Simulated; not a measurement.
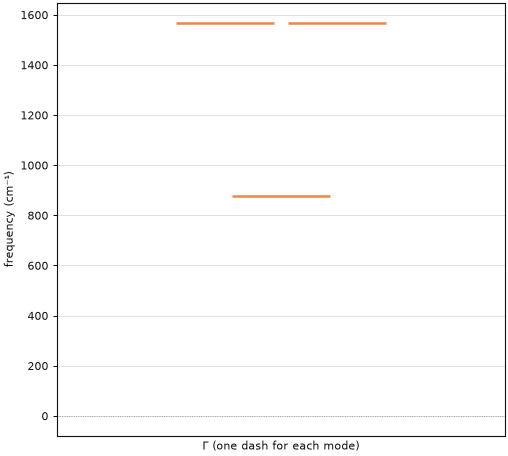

The picture above shows the zone-centre optical phonon frequencies (the three acoustic modes are left out).

Method: harmonic phonon frequencies at the zone centre with atoms at rest in the given cell, without the long-range term of polar modes, the three translations left out, imaginary frequencies are negative; plane waves with PAW datasets, Γ-centred k mesh. Level: PBEsol, no spin polarisation.

Q: For which of these solids was it computed?
A. HfO₂, Fm-3m (No. 225), 10.7 Å³/atom
B. InP, P6_3mc (No. 186), 25.4 Å³/atom
C. C, P6/mmm (No. 191), 22.8 Å³/atom

A: C, C: modes from 877.0 to 1568.4 cm⁻¹. The others give: InP, modes from 50.2 to 326.5 cm⁻¹; HfO₂, modes from 239.8 to 583.2 cm⁻¹.

For C, limits of the calculation: metal sensitive to the k mesh.

For InP, limits of the calculation: a crossing between the sampled k points may be missed; field response not converged on the k mesh.

Timing: 3 timed runs behind this (PBEsol phonon) took 12 s to 4.7 min of wall time each, on one thread of AMD EPYC 9R45 (Zen 5) or Intel Xeon Platinum 8259CL (Skylake/Cascade Lake). The hosts were shared, so the times are rough. The program was a development build.
